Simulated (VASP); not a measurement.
# A series of single points on AlAs

System: AlAs (4 atoms in the cell).
Method: Kohn-Sham DFT of a periodic cell, PBE, VASP PAW PBE potentials, recommended, no spin polarisation (VASP 6.6.1).

The 7 runs differ only in the geometry, by an even scaling of the cell at fixed fractional positions. The structure derives from a Materials Project entry.

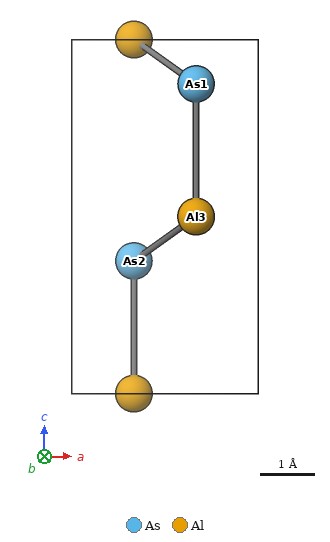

Figure 1. The structure of run 4 (ball-and-stick view of the cell of the calculation, along the b axis; atoms are numbered from 1 in the order of the input).

**INCAR of run 4**
```
SYSTEM = AlAs
PREC = Accurate
ENCUT = 520
EDIFF = 1E-7
ISMEAR = -1
SIGMA = 0.05
LREAL = .FALSE.
LASPH = .TRUE.
NELM = 100
ALGO = Normal
ISIF = 2
LWAVE = .FALSE.
LCHARG = .TRUE.
GGA = PE
LELF = .TRUE.
LVHAR = .TRUE.
NBANDS = 16
```

**KPOINTS of run 4**
```
regular mesh
0
G
  8 8 4
  0 0 0
```

**POSCAR of run 4**
```
AlAs
1.0
    4.0023940520      0.0000000000      0.0000000000
   -2.0011970260      3.4661749250      0.0000000000
    0.0000000000      0.0000000000      6.5778050000
As Al
2 2
Direct
    0.6666666667      0.3333333333      0.8753170000
    0.3333333333      0.6666666667      0.3753170000
    0.6666666667      0.3333333333      0.5006830000
    0.3333333333      0.6666666667      0.0006830000
```

Command:
```bash
cat potpaw_PBE.64/As/POTCAR potpaw_PBE.64/Al/POTCAR > POTCAR
mpirun -np 1 vasp_std > vasp.out
```

Lattice vectors (Å) and fractional positions of run 4:
```
   4.002394    0.000000    0.000000
  -2.001197    3.466175    0.000000
   0.000000    0.000000    6.577805
As  0.666667  0.333333  0.875317
As  0.333333  0.666667  0.375317
Al  0.666667  0.333333  0.500683
Al  0.333333  0.666667  0.000683
```

Run 3 has the same physical settings and fractional positions; its lattice vectors (Å) are:
```
   3.975532    0.000000    0.000000
  -1.987766    3.442911    0.000000
   0.000000    0.000000    6.533657
```

**Results, with one run withheld**

| run | volume per atom (Å³) | free energy per atom, from the lowest run given (meV) | pressure (GPa) | gap on the mesh (eV) |
| --- | --- | --- | --- | --- |
| 1 | 21.445 | 46.21 | 7.69 | 1.70 |
| 2 | 21.901 | 27.19 | 5.70 | 1.71 |
| 3 | 22.357 | ? | ? | ? |
| 4 | 22.813 | 4.80 | 2.28 | 1.74 |
| 5 | 23.270 | 0.42 | 0.82 | 1.72 |
| 6 | 23.726 | 0.00 | −0.50 | 1.66 |
| 7 | 24.182 | 3.14 | −1.69 | 1.57 |

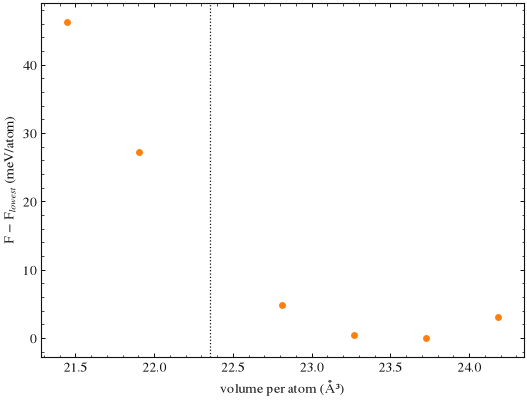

Figure 2. Free energy per atom of the runs given; the dotted line marks run 3.

What should run 3 give?

A cubic polynomial in V^(−2/3) (the Birch–Murnaghan form), fitted to the 6 runs given, misses them by under 0.01 meV per atom. With x = V^(−2/3) − 0.12417 Å⁻², it reads F = 4.228 + 3691.1 x + 7.5764e+05 x² + 9.8538e+05 x³ (meV per atom). At run 3 it gives 13.56 meV per atom, and the run itself gives 13.57. The slope of the fit gives a pressure −dF/dV of 3.90 GPa there, and the run prints 3.90 GPa. The fit has its minimum at 23.547 Å³ per atom, where V d²F/dV² gives 67.2 GPa. Cell shape and fractional positions are held, so this is the stiffness under even scaling; the relaxed bulk modulus wasn't computed. The gap on the mesh lies between 1.57 eV (run 7) and 1.74 eV (run 4); run 3 has 1.73 eV. These are gaps of this functional on this mesh, which can miss the band edges; they aren't the measured gap.

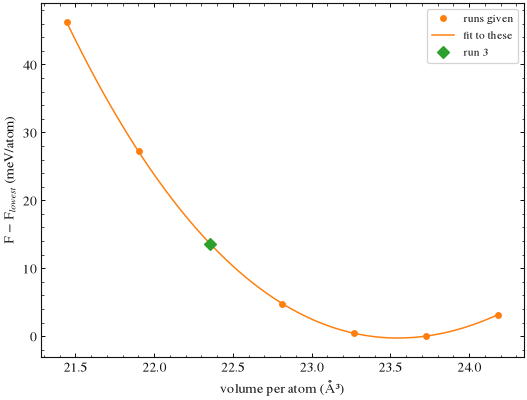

Figure 3. The fit and the withheld run.

**OSZICAR and lines of OUTCAR (run 3)**
```
N       E                     dE             d eps       ncg     rms          rms(c)
DAV:   1     0.402349863605E+02    0.40235E+02   -0.57782E+03   960   0.806E+02
DAV:   2    -0.160494658801E+02   -0.56284E+02   -0.51211E+02  1368   0.121E+02
DAV:   3    -0.191241124039E+02   -0.30746E+01   -0.30617E+01  1280   0.293E+01
DAV:   4    -0.191556659035E+02   -0.31553E-01   -0.31550E-01  1184   0.360E+00
DAV:   5    -0.191563419297E+02   -0.67603E-03   -0.67602E-03  1384   0.534E-01    0.462E+00
DAV:   6    -0.187694301984E+02    0.38691E+00   -0.41616E-01  1128   0.287E+00    0.268E+00
DAV:   7    -0.186983314926E+02    0.71099E-01   -0.26466E-01  1280   0.228E+00    0.887E-01
DAV:   8    -0.186992162047E+02   -0.88471E-03   -0.15947E-02  1080   0.667E-01    0.160E-01
DAV:   9    -0.186996513867E+02   -0.43518E-03   -0.72336E-04  1304   0.156E-01    0.798E-02
DAV:  10    -0.186999203220E+02   -0.26894E-03   -0.40850E-04  1064   0.109E-01    0.276E-02
DAV:  11    -0.186999147416E+02    0.55805E-05   -0.27888E-05  1256   0.252E-02    0.110E-02
DAV:  12    -0.186999158184E+02   -0.10768E-05   -0.27414E-06  1184   0.938E-03    0.513E-03
DAV:  13    -0.186999159739E+02   -0.15556E-06   -0.15371E-06  1256   0.580E-03    0.274E-03
DAV:  14    -0.186999160635E+02   -0.89531E-07   -0.70752E-08   816   0.146E-03
   1 F= -.18699916E+02 E0= -.18699916E+02  d E =-.151287E-08
[... from OUTCAR:]
  free energy    TOTEN  =       -18.69991606 eV
  energy without entropy =      -18.69991606  energy(sigma->0) =      -18.69991606
 E-fermi :   4.9666     XC(G=0):  -9.0904     alpha+bet :-10.4226
  free  energy   TOTEN  =       -18.6999160635 eV
  energy  without entropy=      -18.6999160619  energy(sigma->0) =      -18.69991606
```

Wall-clock times with 4 atoms in the input: PBE equation of state (6 runs), 19 to 24 s each; PBE single point, 23 s. They ran on one MPI rank of AMD EPYC 9R45 (Zen 5). Each time covers all that its run computed. The hosts were shared with other jobs.
